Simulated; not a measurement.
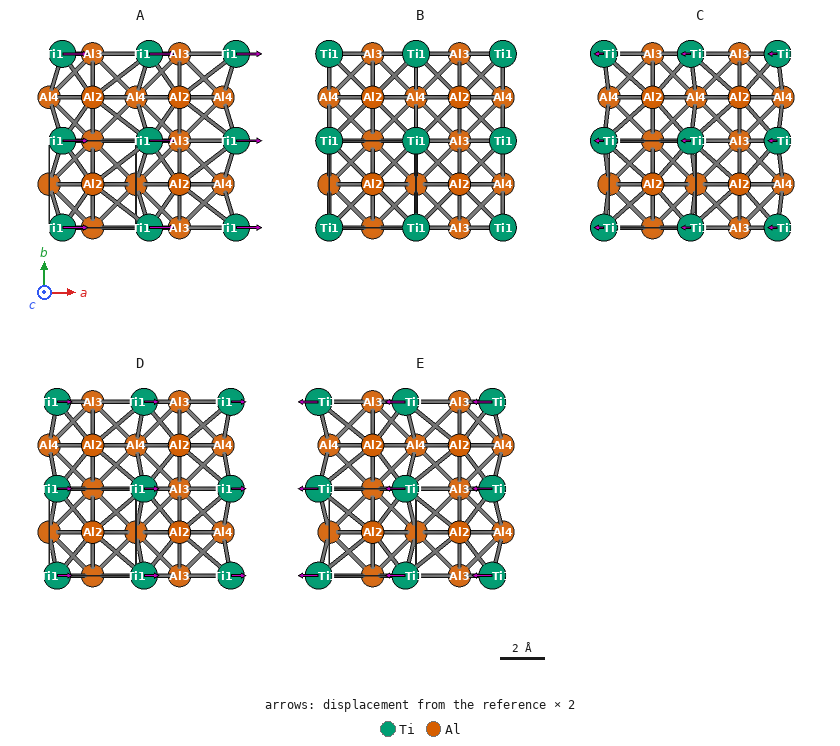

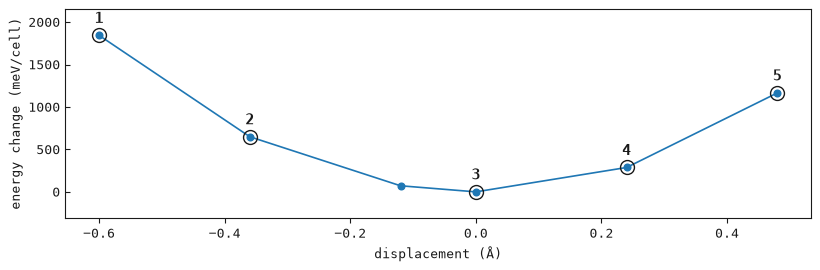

Energy scan for a crystal of TiAl3 (Pm-3m), in which Ti1 (one in each cell of 4 atoms) is moved towards the nearest copy of atom 1 (Ti) at 3.956 Å, all else fixed. The frames are shuffled; the numbered points of the plot belong to them. A ball-and-stick model of the cell of the calculation, repeated 2 × 2 × 1 with one cell outlined, seen along the c axis. Purple arrows: displacements from the reference.

Theory: DFT r2SCAN, scalar-relativistic, plane waves, PAW. Settings: plane-wave cutoff 500 eV; k-point mesh 12 × 12 × 12; occupations gaussian; smearing width 0.15 eV; no spin polarisation. Energies (free energies at the smearing named) are counted from the relaxed crystal.

> Which frame belongs to which numbered point?

Point 1 is frame A (the displacement −0.60 Å, 1844 meV/cell); 2 is frame D (the displacement −0.36 Å, 649 meV/cell); 3 is frame B (the displacement 0.00 Å, 0 meV/cell); 4 is frame C (the displacement 0.24 Å, 287 meV/cell); 5 is frame E (the displacement 0.48 Å, 1166 meV/cell). Of the computed points the lowest is at the displacement 0.00 Å, 0 meV/cell. A fit over the points gives a curvature at zero of about 10 eV/Å². At the highest point the shortest interatomic distance is 2.41 Å, against 2.80 Å in the reference. The distortion takes the space group from Pm-3m to P4mm.

Time and hardware: 6 of the runs behind this (r2SCAN single point; inputs of 4 atoms) took 18 to 85 s of wall time each (median 67 s), on one thread of Intel Xeon at 2.5 GHz (Skylake/Cascade Lake). Launch command: `dft run input.yaml --threads 1 --pin off --max-ram 2560MiB --backend cpu --events-out ev --progress --plain --runs-dir out`. The hosts were shared, so the times are rough. The program was a development build.
